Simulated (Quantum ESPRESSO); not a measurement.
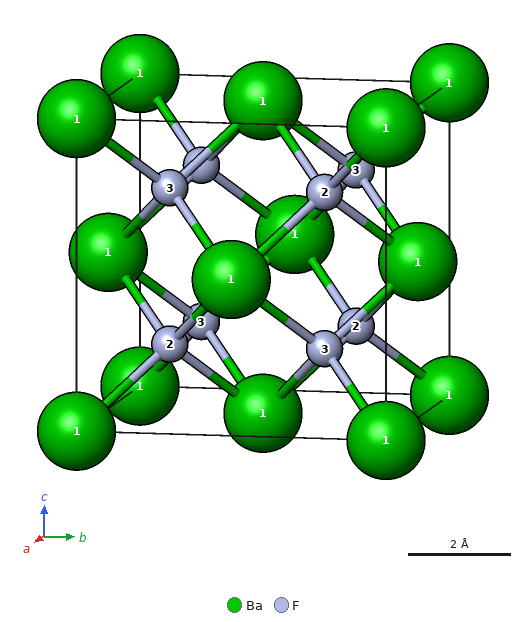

Figure 1. The structure as given in the input (ball-and-stick view of the cell 4 times as large as that of the calculation, set on its symmetry axes, seen slightly off an axis; atoms are numbered from 1 in the order of the input). Near neighbours in the crystal (not all of them lie inside the picture): Ba has 8 F at 2.68 Å; F has 4 Ba at 2.68 Å.

# Single-point calculation of BaF2

The run: single-point calculation of BaF2 (3 atoms in the cell). Method and program: Kohn-Sham DFT of a periodic cell, PBE with D3(BJ), PseudoDojo 0.4.1 SR PBE standard, no spin polarisation (Quantum ESPRESSO 7.5).

The structure derives from an entry of the Crystallography Open Database.

## Output
```
This program is part of the open-source Quantum ESPRESSO suite
     for quantum simulation of materials; please cite
         "P. Giannozzi et al., J. Phys.:Condens. Matter 21 395502 (2009);
         "P. Giannozzi et al., J. Phys.:Condens. Matter 29 465901 (2017);
         "P. Giannozzi et al., J. Chem. Phys. 152 154105 (2020);
          URL
     in publications or presentations arising from this work. More details at

     Message from routine setup:
     using ibrav=0 with symmetry is DISCOURAGED, use correct ibrav instead

     G-vector sticks info
     --------------------
     sticks:   dense  smooth     PW     G-vecs:    dense   smooth      PW
     Sum        1585    1585    451                41703    41703    6423

     Using Slab Decomposition

     bravais-lattice index     =            0
     lattice parameter (alat)  =       8.2848  a.u.
     unit-cell volume          =     402.0987 (a.u.)^3
     number of atoms/cell      =            3
     number of atomic types    =            2
     number of electrons       =        24.00
     number of Kohn-Sham states=           19
     kinetic-energy cutoff     =      84.0000  Ry
     charge density cutoff     =     336.0000  Ry
     scf convergence threshold =      6.0E-10
     mixing beta               =       0.5000
     number of iterations used =            8  plain     mixing
     Exchange-correlation= PBE
                           (   1   4   3   4   0   0   0)

     celldm(1)=   8.284810  celldm(2)=   0.000000  celldm(3)=   0.000000
     celldm(4)=   0.000000  celldm(5)=   0.000000  celldm(6)=   0.000000

     crystal axes: (cart. coord. in units of alat)
               a(1) = (   0.000000   0.707107   0.707107 )
               a(2) = (   0.707107   0.000000   0.707107 )
               a(3) = (   0.707107   0.707107   0.000000 )

     reciprocal axes: (cart. coord. in units 2 pi/alat)
               b(1) = ( -0.707107  0.707107  0.707107 )
               b(2) = (  0.707107 -0.707107  0.707107 )
               b(3) = (  0.707107  0.707107 -0.707107 )

     PseudoPot. # 1 for Ba read from file:
     Ba.upf
     Pseudo is Norm-conserving + core correction, Zval = 10.0
     Generated using ONCVPSP code by D. R. Hamann
     Using radial grid of 1958 points,  6 beta functions with:
                l(1) =   0
                l(2) =   0
                l(3) =   1
                l(4) =   1
                l(5) =   2
                l(6) =   2

     PseudoPot. # 2 for F  read from file:
     F.upf
     Pseudo is Norm-conserving + core correction, Zval =  7.0
     Generated using ONCVPSP code by D. R. Hamann
     Using radial grid of  832 points,  5 beta functions with:
                l(1) =   0
                l(2) =   0
                l(3) =   1
                l(4) =   1
                l(5) =   2

     atomic species   valence    mass     pseudopotential
     Ba               10.00   137.32700     Ba( 1.00)
     F                 7.00    18.99840     F ( 1.00)

     48 Sym. Ops., with inversion, found

   Cartesian axes

     site n.     atom                  positions (alat units)
         1        Ba     tau(   1) = (   0.0000000   0.0000000   0.0000000  )
         2        F      tau(   2) = (   1.0606602   1.0606602   1.0606602  )
         3        F      tau(   3) = (   0.3535534   0.3535534   0.3535534  )

     --------------------------------------------
     DFT-D3 Dispersion Correction (3-body terms):
     --------------------------------------------
       Reference C6 values for interpolation:

         atom   Coordination number   C6
         F          0.000            19.38
         F          0.998            14.27
         Ba         0.000         11453.98
         Ba         0.980          8343.57
         Ba         1.847          1433.10

       Values used:

         atom   Coordination number  R0_AB[au]  C6      C8
         Ba        16.979            4.896   1433.10 443516.35
         F          3.864            2.173     14.27    244.15
         F          3.864            2.173     14.27    244.15

         Molecular C6 ( Ry / a.u.^6 ) =      1958.84

     number of k points=    29  Fermi-Dirac smearing, width (Ry)=  0.0037
                       cart. coord. in units 2pi/alat
        k(    1) = (   0.0000000   0.0000000   0.0000000), wk =   0.0039062
        k(    2) = (   0.0883883   0.0883883  -0.0883883), wk =   0.0312500
        k(    3) = (   0.1767767   0.1767767  -0.1767767), wk =   0.0312500
        k(    4) = (   0.2651650   0.2651650  -0.2651650), wk =   0.0312500
        k(    5) = (  -0.3535534  -0.3535534   0.3535534), wk =   0.0156250
        k(    6) = (   0.1767767   0.0000000   0.0000000), wk =   0.0234375
        k(    7) = (   0.2651650   0.0883883  -0.0883883), wk =   0.0937500
        k(    8) = (   0.3535534   0.1767767  -0.1767767), wk =   0.0937500
        k(    9) = (  -0.2651650  -0.4419417   0.4419417), wk =   0.0937500
        k(   10) = (  -0.1767767  -0.3535534   0.3535534), wk =   0.0937500
        k(   11) = (  -0.0883883  -0.2651650   0.2651650), wk =   0.0937500
        k(   12) = (   0.0000000  -0.1767767   0.1767767), wk =   0.0468750
        k(   13) = (   0.3535534   0.0000000   0.0000000), wk =   0.0234375
        k(   14) = (   0.4419417   0.0883883  -0.0883883), wk =   0.0937500
        k(   15) = (  -0.1767767  -0.5303301   0.5303301), wk =   0.0937500
        k(   16) = (  -0.0883883  -0.4419417   0.4419417), wk =   0.0937500
        k(   17) = (   0.0000000  -0.3535534   0.3535534), wk =   0.0468750
        k(   18) = (   0.5303301  -0.0000000   0.0000000), wk =   0.0234375
        k(   19) = (  -0.0883883  -0.6187184   0.6187184), wk =   0.0937500
        k(   20) = (   0.0000000  -0.5303301   0.5303301), wk =   0.0468750
        k(   21) = (  -0.7071068   0.0000000   0.0000000), wk =   0.0117188
        k(   22) = (   0.3535534   0.1767767   0.0000000), wk =   0.0937500
        k(   23) = (  -0.2651650  -0.4419417   0.6187184), wk =   0.1875000
        k(   24) = (  -0.1767767  -0.3535534   0.5303301), wk =   0.0937500
        k(   25) = (  -0.1767767  -0.5303301   0.7071068), wk =   0.0937500
        k(   26) = (  -0.0883883  -0.4419417   0.6187184), wk =   0.1875000
        k(   27) = (   0.0000000  -0.3535534   0.5303301), wk =   0.0937500
        k(   28) = (  -0.7071068   0.1767767  -0.0000000), wk =   0.0468750
        k(   29) = (  -0.7071068   0.3535534   0.0000000), wk =   0.0234375

     Dense  grid:    41703 G-vectors     FFT dimensions: (  50,  50,  50)

     Initial potential from superposition of free atoms

     starting charge      23.9834, renormalised to      24.0000
     Starting wfcs are   13 randomized atomic wfcs +    6 random wfcs

     Self-consistent Calculation

     iteration #  1     ecut=    84.00 Ry     beta= 0.50
     Davidson diagonalization with overlap
     ethr =  1.00E-02,  avg # of iterations =  6.3

     total energy              =    -155.21142192 Ry
     estimated scf accuracy    <       0.41680800 Ry

     iteration #  2     ecut=    84.00 Ry     beta= 0.50
     Davidson diagonalization with overlap
     ethr =  1.74E-03,  avg # of iterations =  2.1

     total energy              =    -155.32624571 Ry
     estimated scf accuracy    <       0.08844448 Ry

     iteration #  3     ecut=    84.00 Ry     beta= 0.50
     Davidson diagonalization with overlap
     ethr =  3.69E-04,  avg # of iterations =  2.1

     total energy              =    -155.34268749 Ry
     estimated scf accuracy    <       0.00613575 Ry

     iteration #  4     ecut=    84.00 Ry     beta= 0.50
     Davidson diagonalization with overlap
     ethr =  2.56E-05,  avg # of iterations =  3.1

     total energy              =    -155.34315858 Ry
     estimated scf accuracy    <       0.00010126 Ry

     iteration #  5     ecut=    84.00 Ry     beta= 0.50
     Davidson diagonalization with overlap
     ethr =  4.22E-07,  avg # of iterations =  3.3

     total energy              =    -155.34315589 Ry
     estimated scf accuracy    <       0.00002927 Ry

     iteration #  6     ecut=    84.00 Ry     beta= 0.50
     Davidson diagonalization with overlap
     ethr =  1.22E-07,  avg # of iterations =  2.0

     total energy              =    -155.34315573 Ry
     estimated scf accuracy    <       0.00001759 Ry

     iteration #  7     ecut=    84.00 Ry     beta= 0.50
     Davidson diagonalization with overlap
     ethr =  7.33E-08,  avg # of iterations =  2.0

     total energy              =    -155.34315813 Ry
     estimated scf accuracy    <       0.00000025 Ry

     iteration #  8     ecut=    84.00 Ry     beta= 0.50
     Davidson diagonalization with overlap
     ethr =  1.02E-09,  avg # of iterations =  2.0

     total energy              =    -155.34315817 Ry
     estimated scf accuracy    <          7.2E-09 Ry

     iteration #  9     ecut=    84.00 Ry     beta= 0.50
     Davidson diagonalization with overlap
     ethr =  2.99E-11,  avg # of iterations =  2.0

     total energy              =    -155.34315817 Ry
     estimated scf accuracy    <          7.5E-09 Ry

     iteration # 10     ecut=    84.00 Ry     beta= 0.50
     Davidson diagonalization with overlap
     ethr =  2.99E-11,  avg # of iterations =  2.0

     End of self-consistent calculation

          k = 0.0000 0.0000 0.0000 (  5209 PWs)   bands (ev):

   -19.8442 -15.6552 -15.6041  -4.6691  -4.6691  -4.6691   1.7343   1.7343
     1.7343   3.1266   3.1266   3.1266  10.0240  12.4520  12.4520  14.6359
    14.6359  14.6359  18.4663

          k = 0.0884 0.0884-0.0884 (  5179 PWs)   bands (ev):

   -19.8153 -15.6704 -15.6406  -4.6973  -4.6934  -4.6934   1.7997   1.7997
     1.8956   3.0197   3.1058   3.1058  10.3746  12.4402  12.4402  14.4484
    14.6502  14.6502  17.8384

          k = 0.1768 0.1768-0.1768 (  5219 PWs)   bands (ev):

   -19.7429 -15.7488 -15.6895  -4.7585  -4.7504  -4.7504   1.9505   1.9505
     2.2864   2.8010   3.0648   3.0648  11.1810  12.4268  12.4268  14.0312
    14.7026  14.7026  16.8769

          k = 0.2652 0.2652-0.2652 (  5237 PWs)   bands (ev):

   -19.6667 -15.8514 -15.7185  -4.8112  -4.8053  -4.8053   2.0863   2.0863
     2.6089   2.6990   3.0423   3.0423  11.9387  12.4320  12.4320  13.4714
    14.7885  14.7885  16.7434

          k =-0.3536-0.3536 0.3536 (  5210 PWs)   bands (ev):

   -19.6338 -15.8958 -15.7300  -4.8308  -4.8275  -4.8275   2.1360   2.1360
     2.5560   2.8558   3.0407   3.0407  12.3664  12.4389  12.4389  12.9934
    14.8381  14.8381  17.1650

          k = 0.1768 0.0000 0.0000 (  5197 PWs)   bands (ev):

   -19.8056 -15.6733 -15.6548  -4.7305  -4.7305  -4.6482   1.8475   1.8475
     1.9057   2.8793   3.1486   3.1486  10.4872  12.2701  12.6141  14.2954
    14.6956  14.6956  18.5174

          k = 0.2652 0.0884-0.0884 (  5209 PWs)   bands (ev):

   -19.7474 -15.7306 -15.6996  -4.7968  -4.7959  -4.6579   1.9801   1.9917
     2.2116   2.6471   3.1218   3.1436  11.0743  12.2224  12.7233  13.9088
    14.7581  14.7728  17.4992

          k = 0.3536 0.1768-0.1768 (  5224 PWs)   bands (ev):

   -19.6717 -15.8274 -15.7338  -4.8514  -4.8501  -4.7141   2.1389   2.1410
     2.4741   2.6121   3.0714   3.1039  11.5045  12.4798  12.7095  13.5828
    14.8656  14.8869  16.8859

          k =-0.2652-0.4419 0.4419 (  5228 PWs)   bands (ev):

   -19.6234 -15.8880 -15.7554  -4.8666  -4.8633  -4.7816   2.2208   2.2216
     2.4206   2.8584   3.0394   3.0774  11.7027  12.5387  12.5938  13.5357
    14.8761  15.0243  17.0924

          k =-0.1768-0.3536 0.3536 (  5235 PWs)   bands (ev):

   -19.6345 -15.8720 -15.7528  -4.8377  -4.8287  -4.8240   2.1989   2.2068
     2.4595   2.7977   2.9715   3.1356  11.7549  12.4357  12.5580  13.5898
    14.7752  15.1025  16.9999

          k =-0.0884-0.2652 0.2652 (  5235 PWs)   bands (ev):

   -19.6973 -15.7900 -15.7274  -4.8195  -4.7778  -4.7650   2.0622   2.1016
     2.4749   2.6085   2.9642   3.1763  11.5004  12.3195  12.5820  13.7642
    14.6742  14.9760  16.9897

          k = 0.0000-0.1768 0.1768 (  5194 PWs)   bands (ev):

   -19.7717 -15.6949 -15.6931  -4.7671  -4.7178  -4.7082   1.8887   1.9372
     2.1038   2.8299   3.0280   3.1713  10.8634  12.3174  12.5395  14.1456
    14.6358  14.7771  17.5544

          k = 0.3536 0.0000 0.0000 (  5201 PWs)   bands (ev):

   -19.7084 -15.7809 -15.7164  -4.8724  -4.8724  -4.5942   2.1437   2.1437
     2.3487   2.3500   3.1700   3.1700  11.1097  12.4617  13.0616  13.4731
    14.8663  14.8663  18.5182

          k = 0.4419 0.0884-0.0884 (  5224 PWs)   bands (ev):

   -19.6465 -15.8519 -15.7512  -4.9346  -4.9340  -4.6004   2.1354   2.3171
     2.3396   2.6524   3.1282   3.1311  11.0245  13.0107  13.1955  13.2578
    14.9770  15.1117  17.6692

          k =-0.1768-0.5303 0.5303 (  5228 PWs)   bands (ev):

   -19.5977 -15.8923 -15.7939  -4.9509  -4.9470  -4.6684   2.0898   2.4350
     2.4809   2.8937   3.0274   3.0853  11.0259  12.7866  13.0313  13.6320
    14.9828  15.8328  17.1471

          k =-0.0884-0.4419 0.4419 (  5233 PWs)   bands (ev):

   -19.5929 -15.8761 -15.8189  -4.9155  -4.9048  -4.7575   2.1878   2.4391
     2.4548   2.9065   2.9096   3.1458  11.1791  12.7140  12.8024  13.5820
    14.8433  16.0843  17.3243

          k = 0.0000-0.3536 0.3536 (  5238 PWs)   bands (ev):

   -19.6351 -15.8271 -15.7968  -4.8455  -4.8300  -4.8196   2.2756   2.2948
     2.3884   2.7165   2.8885   3.2110  11.4321  12.4325  12.8359  13.5082
    14.7169  15.5725  17.3898

          k = 0.5303-0.0000 0.0000 (  5225 PWs)   bands (ev):

   -19.6048 -15.9132 -15.7590  -5.0063  -5.0063  -4.5350   1.8869   2.5226
     2.5226   2.8447   3.0967   3.0967  10.7193  12.6310  13.6330  14.3307
    15.0917  15.0917  18.2702

          k =-0.0884-0.6187 0.6187 (  5243 PWs)   bands (ev):

   -19.5710 -15.9428 -15.7860  -5.0290  -5.0273  -4.5555   1.8194   2.6791
     2.7052   2.9740   2.9819   3.0294  10.6334  12.4621  13.6141  14.4594
    15.1257  16.2272  17.6813

          k = 0.0000-0.5303 0.5303 (  5218 PWs)   bands (ev):

   -19.5661 -15.9164 -15.8221  -4.9931  -4.9863  -4.6472   1.9482   2.6740
     2.6836   2.8653   3.0100   3.0389  10.7862  12.6329  13.1842  13.9245
    14.9892  16.9771  17.9582

          k =-0.7071 0.0000 0.0000 (  5218 PWs)   bands (ev):

   -19.5597 -15.9701 -15.7764  -5.0596  -5.0596  -4.5088   1.7093   2.8590
     2.8590   2.8835   2.8835   3.0706  10.5018  12.2699  13.9326  15.2103
    15.2103  16.1659  18.0849

          k = 0.3536 0.1768 0.0000 (  5232 PWs)   bands (ev):

   -19.6871 -15.7943 -15.7402  -4.8645  -4.8552  -4.6660   2.1433   2.1759
     2.4159   2.4798   3.0440   3.1934  11.2882  12.5026  12.8479  13.5134
    14.7829  15.0537  17.5003

          k =-0.2652-0.4419 0.6187 (  5234 PWs)   bands (ev):

   -19.6242 -15.8578 -15.7842  -4.9294  -4.8577  -4.7283   2.2584   2.3217
     2.3461   2.7765   2.9712   3.1682  11.2733  12.7293  12.8774  13.4122
    14.8671  15.5295  17.2238

          k =-0.1768-0.3536 0.5303 (  5242 PWs)   bands (ev):

   -19.5973 -15.8854 -15.8021  -4.9554  -4.8065  -4.8058   2.2286   2.3763
     2.4090   2.9048   2.9780   3.1153  11.2609  12.7019  12.7932  13.5332
    14.9199  15.8036  17.1559

          k =-0.1768-0.5303 0.7071 (  5231 PWs)   bands (ev):

   -19.5980 -15.8981 -15.7867  -5.0094  -4.9425  -4.6129   1.9949   2.5042
     2.5234   2.8604   3.0079   3.1213  10.8558  12.7993  13.2599  13.7164
    15.0626  15.7738  17.8196

          k =-0.0884-0.4419 0.6187 (  5232 PWs)   bands (ev):

   -19.5708 -15.8999 -15.8312  -5.0389  -4.8882  -4.6923   2.0116   2.5782
     2.6575   2.9064   2.9853   3.0488  10.8548  12.8178  13.0706  13.5740
    15.0982  16.9207  17.3565

          k = 0.0000-0.3536 0.5303 (  5230 PWs)   bands (ev):

   -19.5819 -15.8608 -15.8523  -5.0068  -4.8011  -4.7922   2.1255   2.4930
     2.5606   2.8845   2.9267   3.1250  11.0100  12.8373  13.0543  13.2857
    14.9834  16.4661  17.7904

          k =-0.7071 0.1768-0.0000 (  5242 PWs)   bands (ev):

   -19.5597 -15.9426 -15.8057  -5.0678  -4.9784  -4.5889   1.8344   2.7665
     2.8580   2.8756   2.8800   3.0483  10.6352  12.4895  13.4862  14.1872
    15.2205  17.2746  17.9389

          k =-0.7071 0.3536 0.0000 (  5220 PWs)   bands (ev):

   -19.5596 -15.8750 -15.8750  -5.0759  -4.7831  -4.7831   2.0047   2.6041
     2.8623   2.8623   2.9088   3.0181  10.8021  13.0500  13.1412  13.1412
    15.2308  17.9168  18.1213

     the Fermi energy is     6.7174 ev

!    total energy              =    -155.34315817 Ry
     estimated scf accuracy    <          1.8E-11 Ry
     smearing contrib. (-TS)   =       0.00000000 Ry
     internal energy E=F+TS    =    -155.34315817 Ry

     The total energy is F=E-TS. E is the sum of the following terms:
     one-electron contribution =     -55.84604891 Ry
     hartree contribution      =      42.00313091 Ry
     xc contribution           =     -35.71177054 Ry
     ewald contribution        =    -105.76021360 Ry
     DFT-D3 Dispersion         =      -0.02825604 Ry

     convergence has been achieved in  10 iterations

     Forces acting on atoms (cartesian axes, Ry/au):

     atom    1 type  1   force =    -0.00000000   -0.00000000   -0.00000000
     atom    2 type  2   force =    -0.00000000    0.00000000    0.00000000
     atom    3 type  2   force =     0.00000000    0.00000000    0.00000000

     Total force =     0.000000     Total SCF correction =     0.000000

     Computing stress (Cartesian axis) and pressure

          total   stress  (Ry/bohr**3)                   (kbar)     P=        6.51
   0.00004426   0.00000000   0.00000000            6.51        0.00        0.00
  -0.00000000   0.00004426   0.00000000           -0.00        6.51        0.00
   0.00000000   0.00000000   0.00004426            0.00        0.00        6.51

=------------------------------------------------------------------------------=
   JOB DONE.
=------------------------------------------------------------------------------=
```

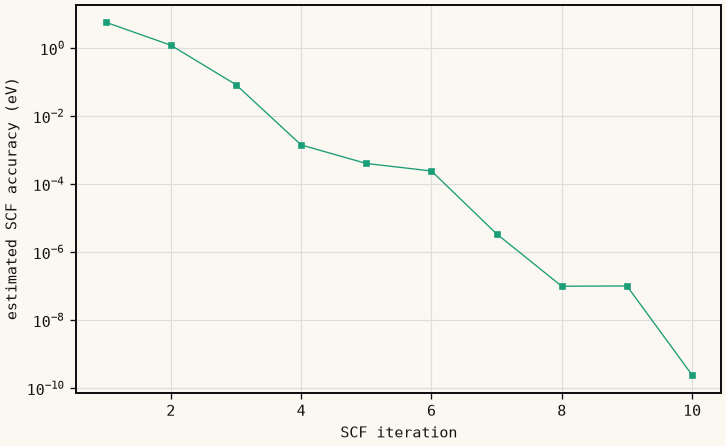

Figure 2. Convergence of the self-consistent field: estimated SCF accuracy against the iteration. The field takes 10 iterations in all.

The run was set up as follows.

## Input
```
&CONTROL
  calculation = 'scf'
  prefix = 'pwscf'
  outdir = './tmp'
  pseudo_dir = './pseudo'
  tprnfor = .true.
  tstress = .true.
  disk_io = 'nowf'
/
&SYSTEM
  ibrav = 0
  nat = 3
  ntyp = 2
  ecutwfc = 84
  nbnd = 19
  occupations = 'smearing'
  smearing = 'fd'
  degauss = 0.00367493
  vdw_corr = 'grimme-d3'
  dftd3_version = 4
/
&ELECTRONS
  conv_thr = 6d-10
  electron_maxstep = 120
  mixing_beta = 0.5
/
ATOMIC_SPECIES
Ba   137.3270 Ba.upf
F     18.9984 F.upf
CELL_PARAMETERS angstrom
   0.0000000000    3.1000500000    3.1000500000
   3.1000500000    0.0000000000    3.1000500000
   3.1000500000    3.1000500000    0.0000000000
ATOMIC_POSITIONS crystal
Ba     0.0000000000    0.0000000000    0.0000000000
F      0.7500000000    0.7500000000    0.7500000000
F      0.2500000000    0.2500000000    0.2500000000
K_POINTS automatic
8 8 8 0 0 0
```

Run as:
```bash
OMP_NUM_THREADS=1 pw.x -in pw.in > pw.out
```

## Results in brief

- outcome: converged
- space group (tolerance 0.01 Å): Fm-3m (225)
- electrons treated: 24
- free energy: −2113.5513 eV
- Fermi energy: 6.717 eV
- gap on the k-point mesh: 6.81 eV
- pressure: 0.65 GPa
- largest force (length of the vector): under 0.001 eV/Å
- hardware: 1 thread of Arm Neoverse V1, 24 GiB of memory available, shared host
- wall time: 56 s
- peak memory: 0.12 GiB
